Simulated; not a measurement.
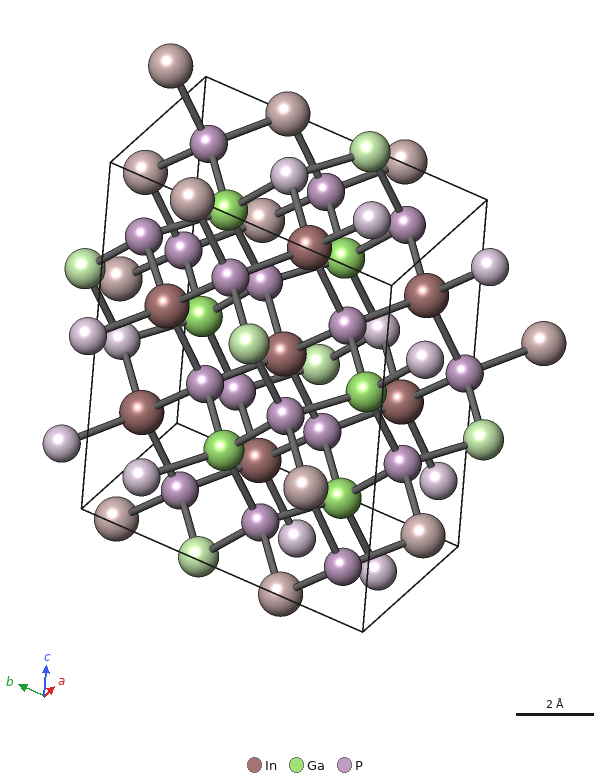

**Figure 1.** The structure as given in the input (ball-and-stick view of the cell of the calculation, seen at an oblique angle; neighbours outside the cell are drawn fainter). An atom can appear more than once, as a periodic image.

## Run report: In₇Ga₆P₁₄, geometry relaxation (part 1 of 3)

- system: In₇Ga₆P₁₄ (defect cell, 27 atoms in the cell)
- method: DFT PBE, scalar-relativistic, plane waves, PAW, spin-polarised

The structure derives from a Materials Project entry. It belongs to a series of runs on one base structure; here: Ga vacancy (site a), charge +0, atoms relaxed at the host's cell.

**The program's output**
```
Engine: dft, aarch64-unknown-linux-gnu
Pseudopotentials: kind: paw
Pseudopotential: In, paw, valence charge 13, recommended cutoff 420 eV (normal), In.paw
Pseudopotential: Ga, paw, valence charge 13, recommended cutoff 420 eV (normal), Ga.paw
Pseudopotential: P, paw, valence charge 5, recommended cutoff 420 eV (normal), P.paw
Functional definition: PBE
  parameter kappa = 0.804
  parameter beta = 0.06672455060314922
  exchange = pbe_x(kappa = kappa, mu = beta*pi^2/3)
  correlation = pbe_c(beta = beta)
Crystal: 27 atoms, lattice volume = 661.866 Å³
Basis set: ecut = 420 eV, 12899 PW (Γ), exchange–correlation on 128×128×128 points (8 copies of the dense FFT grid, shifted against one another)
Bands: 147, of which v1, the nominal top of the filled ones, is band 120 counted from 1 (119 counted from 0)
Symmetry: 1 space group operations
Space group: P1 (ITA 1), of the structure as read, at distance tolerance 8.7e-5 Å
Magnetic group: BNS 1.1 (UNI 1), of the structure as read, at distance tolerance 8.7e-5 Å
k-points: 4 of 8 (time reversal used)
Non-local potential: In, projectors of the file, l = 0: 2, l = 1: 2, l = 2: 2, l = 3: 2
Non-local potential: Ga, projectors of the file, l = 0: 2, l = 1: 2, l = 2: 3, l = 3: 1
Non-local potential: P, projectors of the file, l = 0: 2, l = 1: 2, l = 2: 2
PAW form: soft (Blöchl's): semilocal exchange-correlation on the pseudo side does not see the compensation charge
PAW one-centre angular grid: In, 590 points (default); XC on 64 Gauss nodes
PAW one-centre angular grid: Ga, 590 points (default); XC on 64 Gauss nodes
PAW one-centre angular grid: P, 110 points (default); XC on 64 Gauss nodes
Initial density: superposition of atomic densities (chi_scale 0.1, normalization cell)
Starting moments: Σ|m| = 1 μB on 4 of 27 sites
Initial wavefunctions: pseudopotential atomic-orbital guess
Functional: x = pbe(κ = 0.804, μ = 0.2195149727645171), c = pbe(β = 0.06672455060314922)
SCF iter   1: F=—  HF=-72470.040053 eV  |F-HF|=—  |Δ(HF+E_count)|=         —  Δρ=1.94e-2 (↑1.87e-2 ↓1.94e-2)  dr2=1.41e1  dr2_m=1.22e-2  M=0.500 μB ∫|m|=0.674 μB  β_m=0.30  ethr=3.10e-3  ⟨swp⟩=7.0  Hψ=4818  notcnv=0  defer=1
preconditioner: auto → Resta (q_TF=auto, 2.302 Å⁻¹)  ε∞=4.1  [insulator: Δε(μ)=0.034 eV  Ē_g=12.681 eV  σ=0.010 eV  W_gap=0.98  n_scr=136 (ndim 8)  ℏωp=22.3 eV  f_vac=0.000  D(μ)=1.68/eV (n_scr^D=0)  ε∞_Penn≈4.1]
spin=Collinear: Resta preconditioning applied to the charge; magnetization (m = ρ↑ − ρ↓) channel mixes plain (no charge-response kernel on spin).
SCF iter   2: F=—  HF=-72467.534826 eV  |F-HF|=—  |Δ(HF+E_count)|=    2.51e0  Δρ=1.36e-2 (↑1.32e-2 ↓1.36e-2)  dr2=5.78e0  dr2_m=6.90e-3  M=0.500 μB ∫|m|=0.667 μB  β_m=0.30  ethr=3.10e-3  ⟨swp⟩=3.0  Hψ=1799  notcnv=0  defer=175
SCF iter   3: F=—  HF=-72466.311698 eV  |F-HF|=—  |Δ(HF+E_count)|=    1.22e0  Δρ=4.90e-3 (↑4.90e-3 ↓4.87e-3)  dr2=4.82e-1  dr2_m=4.13e-3  M=0.500 μB ∫|m|=0.662 μB  β_m=0.30  ethr=2.42e-3  ⟨swp⟩=3.0  Hψ=1507  notcnv=0  defer=175
SCF iter   4: F=—  HF=-72466.297916 eV  |F-HF|=—  |Δ(HF+E_count)|=   1.38e-2  Δρ=2.06e-3 (↑2.06e-3 ↓1.94e-3)  dr2=9.74e-2  dr2_m=2.41e-3  M=0.500 μB ∫|m|=0.652 μB  β_m=0.30  ethr=2.02e-4  ⟨swp⟩=4.4  Hψ=2332  notcnv=0  defer=175
SCF iter   5: F=—  HF=-72466.316219 eV  |F-HF|=—  |Δ(HF+E_count)|=   1.83e-2  Δρ=9.81e-4 (↑9.81e-4 ↓8.80e-4)  dr2=1.64e-2  dr2_m=1.46e-3  M=0.500 μB ∫|m|=0.648 μB  β_m=0.30  ethr=4.08e-5  ⟨swp⟩=3.4  Hψ=1766  notcnv=0  defer=175
SCF iter   6: F=—  HF=-72466.325250 eV  |F-HF|=—  |Δ(HF+E_count)|=   9.03e-3  Δρ=6.07e-4 (↑6.07e-4 ↓5.78e-4)  dr2=5.20e-3  dr2_m=8.94e-4  M=0.500 μB ∫|m|=0.649 μB  β_m=0.30  ethr=6.84e-6  ⟨swp⟩=3.0  Hψ=2031  notcnv=0  defer=175
SCF iter   7: F=—  HF=-72466.331040 eV  |F-HF|=—  |Δ(HF+E_count)|=   5.79e-3  Δρ=3.67e-4 (↑3.53e-4 ↓3.67e-4)  dr2=1.07e-3  dr2_m=5.55e-4  M=0.500 μB ∫|m|=0.650 μB  β_m=0.30  ethr=2.18e-6  ⟨swp⟩=2.1  Hψ=1615  notcnv=0  defer=175
Mixer restart at iter 7: flushing history
spin-set hold released at iteration 7 (site moments contracting): the magnetisation degrees of freedom join the quasi-Newton model from the next iteration; the mixer history was flushed
SCF iter   8: F=—  HF=-72466.331849 eV  |F-HF|=—  |Δ(HF+E_count)|=   8.09e-4  Δρ=2.92e-4 (↑2.77e-4 ↓2.92e-4)  dr2=6.27e-4  dr2_m=3.58e-4  M=0.500 μB ∫|m|=0.652 μB  β_m=0.65  ethr=4.49e-7  ⟨swp⟩=2.0  Hψ=1298  notcnv=0  defer=175
SCF iter   9: F=—  HF=-72466.333593 eV  |F-HF|=—  |Δ(HF+E_count)|=   1.74e-3  Δρ=1.02e-4 (↑1.02e-4 ↓7.75e-5)  dr2=1.02e-4  dr2_m=3.64e-5  M=0.500 μB ∫|m|=0.665 μB  β_m=0.63  ethr=2.63e-7  ⟨swp⟩=3.4  Hψ=2402  notcnv=0  defer=174
SCF iter  10: F=—  HF=-72466.333762 eV  |F-HF|=—  |Δ(HF+E_count)|=   1.70e-4  Δρ=7.46e-5 (↑4.40e-5 ↓7.46e-5)  dr2=4.58e-5  dr2_m=1.90e-5  M=0.500 μB ∫|m|=0.671 μB  β_m=0.81  ethr=4.28e-8  ⟨swp⟩=2.1  Hψ=1993  notcnv=0  defer=174
SCF iter  11: F=—  HF=-72466.333831 eV  |F-HF|=—  |Δ(HF+E_count)|=   6.86e-5  Δρ=4.90e-5 (↑4.90e-5 ↓2.71e-5)  dr2=2.44e-5  dr2_m=7.54e-6  M=0.500 μB ∫|m|=0.675 μB  β_m=0.84  ethr=1.92e-8  ⟨swp⟩=2.4  Hψ=1441  notcnv=0  defer=174
SCF iter  12: F=—  HF=-72466.333860 eV  |F-HF|=—  |Δ(HF+E_count)|=   2.92e-5  Δρ=3.62e-5 (↑1.77e-5 ↓3.62e-5)  dr2=1.58e-5  dr2_m=3.94e-6  M=0.500 μB ∫|m|=0.678 μB  β_m=0.91  ethr=6.54e-9  ⟨swp⟩=22.9  Hψ=13409  notcnv=0
SCF iter  13: F=—  HF=-72466.333873 eV  |F-HF|=—  |Δ(HF+E_count)|=   1.30e-5  Δρ=1.98e-5 (↑1.18e-5 ↓1.98e-5)  dr2=5.71e-6  dr2_m=1.27e-6  M=0.500 μB ∫|m|=0.680 μB  β_m=0.95  ethr=6.54e-9  ⟨swp⟩=13.6  Hψ=10849  notcnv=0
SCF iter  14: F=—  HF=-72466.333879 eV  |F-HF|=—  |Δ(HF+E_count)|=   5.46e-6  Δρ=1.26e-5 (↑7.25e-6 ↓1.26e-5)  dr2=4.04e-6  dr2_m=4.06e-7  M=0.500 μB ∫|m|=0.681 μB  β_m=0.94  ethr=2.39e-9  ⟨swp⟩=13.1  Hψ=9515  notcnv=0
SCF iter  15: F=—  HF=-72466.333880 eV  |F-HF|=—  |Δ(HF+E_count)|=   1.51e-6  Δρ=4.77e-6 (↑3.82e-6 ↓4.77e-6)  dr2=4.85e-7  dr2_m=7.06e-8  M=0.500 μB ∫|m|=0.681 μB  β_m=0.89  ethr=1.69e-9  ⟨swp⟩=12.6  Hψ=9235  notcnv=0
SCF iter  16: F=-72466.333881 eV  HF=-72466.333881 eV  |F-HF|=7.67e-8  |Δ(HF+E_count)|=   3.54e-7  Δρ=2.14e-6 (↑1.81e-6 ↓2.14e-6)  dr2=1.23e-7  dr2_m=1.65e-8  M=0.500 μB ∫|m|=0.681 μB  ethr=2.03e-10  ⟨swp⟩=11.2  Hψ=8241  notcnv=0
SCF 1 converged in 16 iterations: F = -72466.333881 eV  dr2 = 1.23e-7
  greatest PAW one-centre occupation: 0.994 electrons in one spin orbital (limit 2), on the Ga atom at site 8 (counted from 0), in its partial waves of l = 2
relax step   1: F+E_penalty+E_count = -72466.33388052 eV  Δ(F+E_penalty+E_count) = +0.000e0 eV  max|allowed force component| = 9.749e-1 eV/Å  Δτ_max = 0.0000 Å  (16 SCF iters, dr2 threshold 1.56e-5 eV, accepted)
Initial density: handed on by an earlier stage of this run
Starting moments: Σ|m| = 1 μB on 4 of 27 sites; this step starts from the density that it was given
Initial wavefunctions: those handed on with the density
iter 1 solved again at ethr=5.47e-5 eV; its pass at ethr=3.10e-3 eV (dr2=1.31e-1 eV) is discarded
SCF iter   1: F=—  HF=-72466.713772 eV  |F-HF|=—  |Δ(HF+E_count)|=         —  Δρ=2.30e-3 (↑2.09e-3 ↓2.30e-3)  dr2=1.25e-1  dr2_m=1.08e-3  M=0.500 μB ∫|m|=0.654 μB  β_m=0.30  ethr=5.47e-5  ⟨swp⟩=2.2  Hψ=3954  notcnv=0  defer=174
preconditioner: auto → Kerker (q_TF=auto, 2.302 Å⁻¹)  [metal: Δε(μ)=0.004 eV  Ē_g=13.150 eV  σ=0.010 eV  W_gap=0.22  n_scr=136 (ndim 8)  ℏωp=22.3 eV  f_vac=0.012  D(μ)=30.94/eV (n_scr^D=276)]
spin=Collinear: Kerker preconditioning applied to the charge; magnetization (m = ρ↑ − ρ↓) channel mixes plain (no charge-response kernel on spin).
SCF iter   2: F=—  HF=-72466.704346 eV  |F-HF|=—  |Δ(HF+E_count)|=   9.43e-3  Δρ=1.67e-3 (↑1.54e-3 ↓1.67e-3)  dr2=7.05e-2  dr2_m=5.41e-4  M=0.500 μB ∫|m|=0.652 μB  β_m=0.65  ethr=5.24e-5  ⟨swp⟩=1.5  Hψ=1006  notcnv=0  defer=174
SCF iter   3: F=—  HF=-72466.693172 eV  |F-HF|=—  |Δ(HF+E_count)|=   1.12e-2  Δρ=3.19e-4 (↑2.41e-4 ↓3.19e-4)  dr2=5.98e-3  dr2_m=5.82e-5  M=0.500 μB ∫|m|=0.643 μB  β_m=0.72  ethr=2.95e-5  ⟨swp⟩=3.0  Hψ=1378  notcnv=0  defer=174
SCF iter   4: F=—  HF=-72466.692992 eV  |F-HF|=—  |Δ(HF+E_count)|=   1.80e-4  Δρ=1.26e-4 (↑1.26e-4 ↓1.15e-4)  dr2=1.12e-3  dr2_m=5.11e-6  M=0.500 μB ∫|m|=0.641 μB  β_m=0.85  ethr=2.50e-6  ⟨swp⟩=2.1  Hψ=1406  notcnv=0  defer=174
SCF iter   5: F=—  HF=-72466.693050 eV  |F-HF|=—  |Δ(HF+E_count)|=   5.83e-5  Δρ=8.84e-5 (↑6.12e-5 ↓8.84e-5)  dr2=4.06e-4  dr2_m=7.19e-6  M=0.500 μB ∫|m|=0.639 μB  β_m=0.87  ethr=4.67e-7  ⟨swp⟩=2.0  Hψ=1951  notcnv=0  defer=174
SCF iter   6: F=—  HF=-72466.693067 eV  |F-HF|=—  |Δ(HF+E_count)|=   1.66e-5  Δρ=4.30e-5 (↑3.64e-5 ↓4.30e-5)  dr2=8.41e-5  dr2_m=1.26e-6  M=0.500 μB ∫|m|=0.637 μB  β_m=0.81  ethr=1.70e-7  ⟨swp⟩=2.0  Hψ=1980  notcnv=0  defer=174
iter 7 did not close the SCF: its close was put off for a magnetic moment that had not settled (scf_convergence_deferred on its scf_iter line)
SCF iter   7: F=-72466.693061 eV  HF=-72466.693066 eV  |F-HF|=5.66e-6  |Δ(HF+E_count)|=   3.74e-7  Δρ=1.84e-5 (↑1.84e-5 ↓1.80e-5)  dr2=1.46e-5  dr2_m=2.35e-7  M=0.500 μB ∫|m|=0.637 μB  β_m=0.80  ethr=2.49e-8  ⟨swp⟩=24.0  Hψ=12989  notcnv=0
iter 8 did not close the SCF: its close was put off for a magnetic moment that had not settled (scf_convergence_deferred on its scf_iter line)
SCF iter   8: F=-72466.693067 eV  HF=-72466.693070 eV  |F-HF|=2.50e-6  |Δ(HF+E_count)|=   3.44e-6  Δρ=1.28e-5 (↑7.51e-6 ↓1.28e-5)  dr2=6.41e-6  dr2_m=1.88e-7  M=0.500 μB ∫|m|=0.637 μB  β_m=0.85  ethr=6.12e-9  ⟨swp⟩=9.9  Hψ=9131  notcnv=0
SCF iter   9: F=-72466.693071 eV  HF=-72466.693071 eV  |F-HF|=2.60e-7  |Δ(HF+E_count)|=   1.32e-6  Δρ=4.58e-6 (↑3.88e-6 ↓4.58e-6)  dr2=1.08e-6  dr2_m=2.79e-8  M=0.500 μB ∫|m|=0.637 μB  ethr=2.68e-9  ⟨swp⟩=9.5  Hψ=8989  notcnv=0
SCF 2 converged in 9 iterations: F = -72466.693071 eV  dr2 = 1.08e-6
[... from here on the iterations of each SCF are left out, up to the last one ...]
relax step   2: F+E_penalty+E_count = -72466.69307095 eV  Δ(F+E_penalty+E_count) = -3.592e-1 eV  max|allowed force component| = 3.789e-1 eV/Å  Δτ_max = 0.1976 Å  (9 SCF iters, dr2 threshold 5.94e-5 eV, accepted)
preconditioner: auto → Resta (q_TF=auto, 2.302 Å⁻¹)  ε∞=3.9  [insulator: Δε(μ)=0.012 eV  Ē_g=13.140 eV  σ=0.010 eV  W_gap=0.60  n_scr=136 (ndim 8)  ℏωp=22.3 eV  f_vac=0.012  D(μ)=23.25/eV (n_scr^D=184)  ε∞_Penn≈3.9]
spin=Collinear: Resta preconditioning applied to the charge; magnetization (m = ρ↑ − ρ↓) channel mixes plain (no charge-response kernel on spin).
preconditioner: auto → Kerker (q_TF=auto, 2.302 Å⁻¹)  [metal: Δε(μ)=0.008 eV  Ē_g=13.139 eV  σ=0.010 eV  W_gap=0.41  n_scr=136 (ndim 8)  ℏωp=22.3 eV  f_vac=0.012  D(μ)=27.14/eV (n_scr^D=208)]
spin=Collinear: Kerker preconditioning applied to the charge; magnetization (m = ρ↑ − ρ↓) channel mixes plain (no charge-response kernel on spin).
SCF 3 converged in 10 iterations: F = -72466.766328 eV  dr2 = 1.32e-7
relax step   3: F+E_penalty+E_count = -72466.76632784 eV  Δ(F+E_penalty+E_count) = -7.326e-2 eV  max|allowed force component| = 1.290e-1 eV/Å  Δτ_max = 0.1868 Å  (10 SCF iters, dr2 threshold 8.97e-6 eV, accepted)
preconditioner: auto → Resta (q_TF=auto, 2.302 Å⁻¹)  ε∞=3.9  [insulator: Δε(μ)=0.020 eV  Ē_g=13.127 eV  σ=0.010 eV  W_gap=0.85  n_scr=136 (ndim 8)  ℏωp=22.3 eV  f_vac=0.012  D(μ)=12.59/eV (n_scr^D=74)  ε∞_Penn≈3.9]
spin=Collinear: Resta preconditioning applied to the charge; magnetization (m = ρ↑ − ρ↓) channel mixes plain (no charge-response kernel on spin).
SCF 4 converged in 11 iterations: F = -72466.771400 eV  dr2 = 1.97e-8
relax step   4: F+E_penalty+E_count = -72466.77140016 eV  Δ(F+E_penalty+E_count) = -5.072e-3 eV  max|allowed force component| = 8.790e-2 eV/Å  Δτ_max = 0.0702 Å  (11 SCF iters, dr2 threshold 1.93e-6 eV, accepted)
preconditioner: auto → Resta (q_TF=auto, 2.302 Å⁻¹)  ε∞=3.9  [insulator: Δε(μ)=0.017 eV  Ē_g=13.118 eV  σ=0.010 eV  W_gap=0.77  n_scr=136 (ndim 8)  ℏωp=22.3 eV  f_vac=0.011  D(μ)=16.37/eV (n_scr^D=100)  ε∞_Penn≈3.9]
spin=Collinear: Resta preconditioning applied to the charge; magnetization (m = ρ↑ − ρ↓) channel mixes plain (no charge-response kernel on spin).
SCF 5 converged in 11 iterations: F = -72466.774586 eV  dr2 = 3.70e-9
relax step   5: F+E_penalty+E_count = -72466.77458595 eV  Δ(F+E_penalty+E_count) = -3.186e-3 eV  max|allowed force component| = 4.791e-2 eV/Å  Δτ_max = 0.0424 Å  (11 SCF iters, dr2 threshold 8.95e-7 eV, accepted)
preconditioner: auto → Resta (q_TF=auto, 2.302 Å⁻¹)  ε∞=3.9  [insulator: Δε(μ)=0.018 eV  Ē_g=13.117 eV  σ=0.010 eV  W_gap=0.79  n_scr=136 (ndim 8)  ℏωp=22.3 eV  f_vac=0.012  D(μ)=17.11/eV (n_scr^D=100)  ε∞_Penn≈3.9]
spin=Collinear: Resta preconditioning applied to the charge; magnetization (m = ρ↑ − ρ↓) channel mixes plain (no charge-response kernel on spin).
SCF 6 converged in 10 iterations: F = -72466.775866 eV  dr2 = 6.63e-9
relax step   6: F+E_penalty+E_count = -72466.77586607 eV  Δ(F+E_penalty+E_count) = -1.280e-3 eV  max|allowed force component| = 7.145e-3 eV/Å  Δτ_max = 0.0135 Å  (10 SCF iters, dr2 threshold 6.82e-7 eV, accepted)
iter 1 solved again at ethr=2.75e-12 eV; its pass at ethr=3.10e-3 eV (dr2=6.58e-9 eV) is discarded
SCF iter   1: F=—  HF=-72466.775866 eV  |F-HF|=—  |Δ(HF+E_count)|=         —  Δρ=4.97e-7 (↑3.43e-7 ↓4.97e-7)  dr2=6.63e-9  dr2_m=4.57e-10  M=0.500 μB ∫|m|=0.598 μB  β_m=0.30  ethr=2.75e-12  ⟨swp⟩=2.6  Hψ=3750  notcnv=0
preconditioner: auto → Resta (q_TF=auto, 2.302 Å⁻¹)  ε∞=3.9  [insulator: Δε(μ)=0.018 eV  Ē_g=13.116 eV  σ=0.010 eV  W_gap=0.80  n_scr=136 (ndim 8)  ℏωp=22.3 eV  f_vac=0.012  D(μ)=15.83/eV (n_scr^D=100)  ε∞_Penn≈3.9]
spin=Collinear: Resta preconditioning applied to the charge; magnetization (m = ρ↑ − ρ↓) channel mixes plain (no charge-response kernel on spin).
iter 2 did not close the SCF: its close was put off for a magnetic moment that had not settled (scf_convergence_deferred on its scf_iter line)
SCF iter   2: F=-72466.775866 eV  HF=-72466.775866 eV  |F-HF|=5.09e-10  |Δ(HF+E_count)|=   1.02e-9  Δρ=2.72e-7 (↑2.42e-7 ↓2.72e-7)  dr2=1.02e-9  dr2_m=2.82e-10  M=0.500 μB ∫|m|=0.598 μB  β_m=0.38  ethr=2.75e-12  ⟨swp⟩=7.0  Hψ=5896  notcnv=0
SCF iter   3: F=-72466.775866 eV  HF=-72466.775866 eV  |F-HF|=5.09e-10  |Δ(HF+E_count)|=  6.69e-10  Δρ=2.31e-7 (↑1.70e-7 ↓2.31e-7)  dr2=4.24e-10  dr2_m=2.05e-10  M=0.500 μB ∫|m|=0.598 μB  ethr=1.00e-12  ⟨swp⟩=5.0  Hψ=6169  notcnv=0
SCF 7 converged in 3 iterations: F = -72466.775866 eV  dr2 = 4.24e-10
relax step   7: F+E_penalty+E_count = -72466.77586608 eV  Δ(F+E_penalty+E_count) = -6.083e-9 eV  max|allowed force component| = 7.146e-3 eV/Å  Δτ_max = 0.0000 Å  (3 SCF iters, accepted)
```

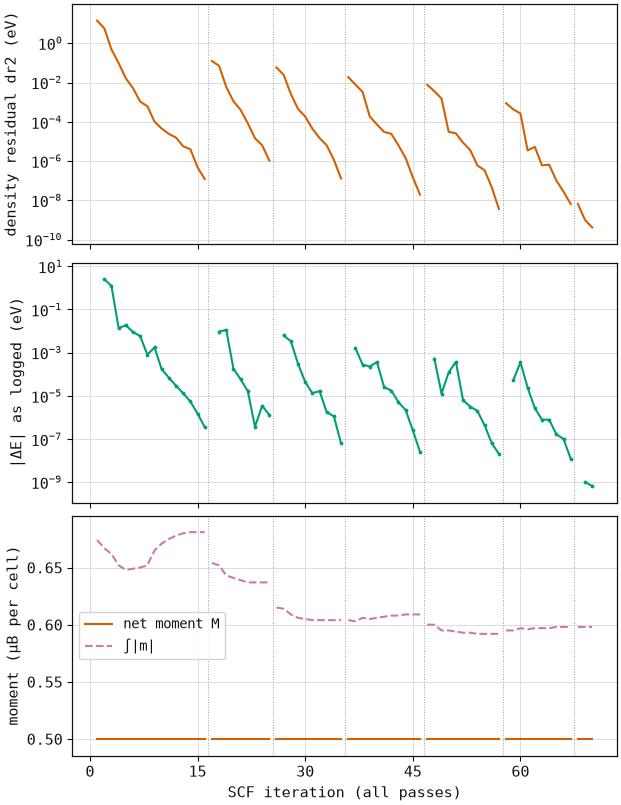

**Figure 2.** Convergence of the self-consistent field: density residual dr2, size of the energy change and magnetic moment against the SCF iteration. The dotted lines part the SCF passes of the relaxation: geometry steps, rejected trials and re-solves on a re-selected basis. The 7 passes take 3 to 16 iterations each, 70 in all. The net moment stays at 0.5 μB per cell.

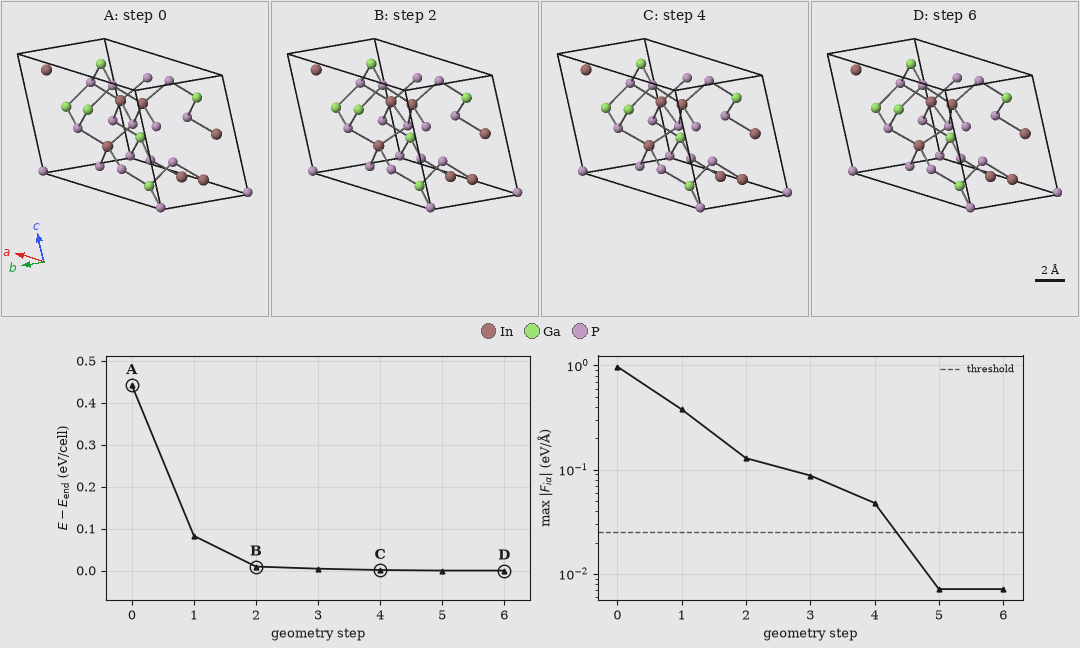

**Figure 3.** Frames of the relaxation (ball-and-stick view of the cell of the calculation (origin shifted), seen at an oblique angle) above the curves, on which the letters mark them (the first geometry is step 0 here and step 1 in the log).

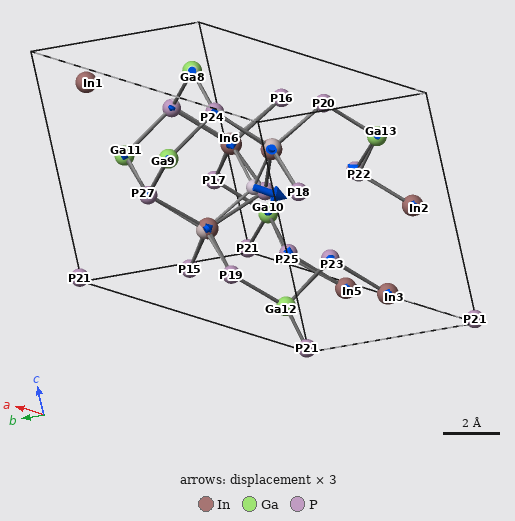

**Figure 4.** Start (faint) and end (solid) with the displacements as blue arrows, magnified 3 times (ball-and-stick view of the cell of the calculation (origin shifted), seen at an oblique angle). P14 moves most: 0.44 Å. Largest moves by element: P 0.44 Å, In 0.13 Å, Ga 0.09 Å. The cell doesn't change. Among the contacts that change: In7–P14 2.420 → 2.567 Å, Ga9–P22 2.530 → 2.407 Å, Ga11–P23 2.516 → 2.404 Å, Ga10–P25 2.494 → 2.402 Å. Among the angles that change: In6–P14–In7 110.9° → 97.9°, P14–In4–P24 110.1° → 121.8°, P14–In6–P26 110.8° → 121.8°. After 6 geometry steps the energy has fallen by 0.442 eV per cell of the calculation. The largest force component goes from 0.97 to 0.0071 eV/Å. (Atoms are counted from 1 in the order of the input.)

Time and hardware: the PBE relaxation behind this (27 atoms in its input) took 7.3 min of wall time on 4 threads of Arm Neoverse V2, with a peak memory of 2.3 GiB. The command was `dft run input.yaml --threads 4 --pin off --max-ram 10240MiB --backend cpu --events-out ev --progress --plain --runs-dir out`. The machine was shared with other jobs. The program was a development build.
